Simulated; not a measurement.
System: InGaP₂, space group R3m (No. 160).

Structure:
```xyz
12
Lattice="2.0274 -3.5115 0.0000 2.0274 -1.1705 -6.6343 10.1369 3.5115 0.0000" Properties=species:S:1:pos:R:3 pbc="T T T"
In    3.0076   -2.7037   -3.3123
In    5.0350    0.8078   -3.3123
In    9.0897    0.8078   -3.3123
Ga   11.1171    1.9783   -6.6300
Ga    5.0350   -1.5332   -6.6300
Ga    9.0897   -1.5332   -6.6300
P    11.1171    1.9783   -4.2544
P     5.0350   -1.5332   -4.2544
P     9.0897   -1.5332   -4.2544
P     3.0076   -2.7037   -0.7306
P     5.0350    0.8078   -0.7306
P     9.0897    0.8078   -0.7306
```

Calculation: rigid opening of a crystal across a plane by lengthening cell vector c along the normal, one cut a cell, unrelaxed, by plane-wave density functional theory with PAW datasets, free energies less that of the undisturbed cell; scalar-relativistic. Level: r2SCAN, no spin polarisation.

- wave cutoff: 500 eV
- k mesh: 7×4×3
- occupations: Gaussian
- smearing width: 0.05 eV
- k shift: (0, 0, 0) (mesh steps)
- start: as given
- height of the cut: 0 (fraction of cell vector c)

Predict the separation energy and traction against opening. The opening takes the values −0.30, −0.15, 0.00, 0.25, 0.50, 0.75, 1.00, 1.50, 2.00, 3.00, 4.50, 6.00 Å.

The energy levels off at about 3250 mJ/m², the work of separating the two rigid halves, or 1620 mJ/m² for each new face on average. The energy rises on both sides of the starting structure, which is therefore the lowest of these points. The separation energy is 249.3 mJ/m² at opening −0.30 Å and 3248.8 mJ/m² at 6.00 Å; the lowest computed point is at opening 0.00 Å (0.0 mJ/m²), in a single well. The traction goes from −20.67 GPa at opening −0.30 Å to 0.03 GPa at 6.00 Å, not monotonically, with a high of 20.05 GPa at 0.75 Å. The greatest sampled traction is 20.1 GPa.

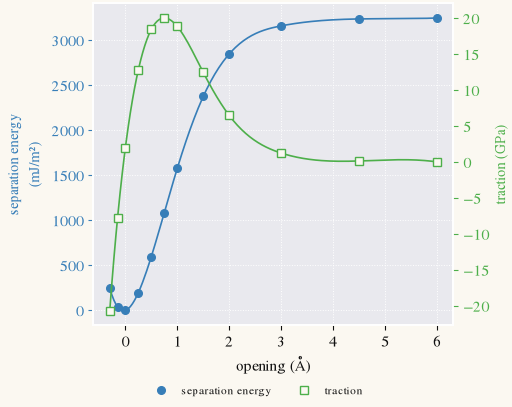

Keep in mind: gap closes along the scan on a mesh chosen for the insulator; odd k mesh can miss points on the zone edge; reference crystal is not relaxed.

Cost: 12 of the runs behind this (r2SCAN single point; inputs of 12 atoms) took 40 to 93 s of wall time each (median 55 s), on 2 threads of Intel Xeon 6975P-C (Granite Rapids). Launch command: `dft run input.yaml --threads 2 --pin off --max-ram 5120MiB --backend cpu --events-out ev --progress --plain --runs-dir out`. The hosts were shared, so the times are rough. The program was a development build.
